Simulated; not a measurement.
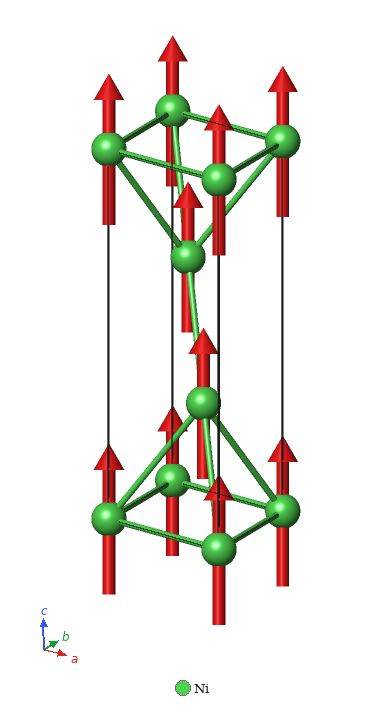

The structure above is drawn in ball-and-stick style and viewed slightly off an axis. Lines trace the edges of the cell (the run's own, in a reduced setting). Arrows are the site magnetic moments above 0.25 μB; longer means larger, and red and blue are up and down (without spin-orbit coupling the axis itself is arbitrary).

This is the state reached for Ni. The numbers come from an electronic-structure code, DFT LDA, scalar-relativistic, plane waves, PAW, using an energy cutoff of 420 eV, k-points about 0.32 Å⁻¹ apart, Gaussian smearing of 0.1 eV, collinear spins.

### What do the arrows say about the order?

Ferromagnetic (within this cell). Site moments: 3 Ni +0.6 μB. The net spin moment of the whole cell is 1.7 μB.

The model was built from a structure based on an entry of the Materials Project. It was relaxed with DFT LDA, scalar-relativistic, plane waves, PAW under a constraint or pressure on the cell, so some stress remains.

At this level of theory the cell isn't at rest (compressed, at 17 GPa), so its distances can differ from those at equilibrium, the more so the softer the solid, and its magnetic state may change on relaxation.

Time and hardware: the LDA cell relaxation behind this (3 atoms in its input) needed 96 s of wall time on 4 threads of Intel Xeon Platinum 8375C (Ice Lake), with a peak memory of 1.3 GiB. Command: `dft run input.yaml --threads 4 --pin off --max-ram 8192MiB --backend cpu --events-out ev --progress --plain --runs-dir out`. The host was shared, so the time is rough. The program was a development build.
